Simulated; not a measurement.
Consider SbPd.

```xyz
4
Lattice="4.1098 0.0000 0.0000 -2.0549 3.5592 0.0000 0.0000 0.0000 5.6375" Properties=species:S:1:pos:R:3 pbc="T T T"
Sb    0.0000    2.3728    1.4094
Sb    2.0549    1.1864    4.2281
Pd    0.0000    0.0000    0.0000
Pd    0.0000    0.0000    2.8188
```

Space group P6₃/mmc.

These are results of DFT r2SCAN, scalar-relativistic, plane waves, PAW, not measurements.

### Predict the valence pseudo-density and electron localisation function between the atoms.

Sb–Pd (2.76 Å): the density is about 0.35 e/Å³ at the midpoint; the ELF is about 0.40 at the midpoint: no shared electron pair shows on this line.
Pd–Pd (2.82 Å): ρ is about 0.27 e/Å³ halfway; the ELF is about 0.20 at the midpoint (no shared electron pair shows on this line).
Bader's partition of the density gives Sb +0.40 and Pd −0.40 e.

### Does the calculation make it a metal, or give it a gap?

It has no gap at the Fermi level in this calculation.

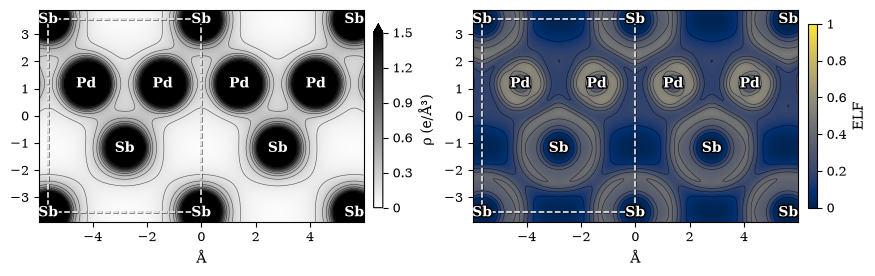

Computed valence pseudo-density and electron localisation function on the (110) plane of the conventional cell, in this order. 

In a PAW calculation such maps are meaningful between the atoms, not at the nuclei.

Cost: the r2SCAN single point behind this (4 atoms in its input) took 2.7 min on one thread of Arm Neoverse V1, with a peak memory of 0.96 GiB. Command: `dft run input.yaml --threads 1 --pin off --max-ram 2560MiB --backend cpu --events-out ev --progress --plain --runs-dir out`. The host was shared, so the time is rough. The program was a development build.
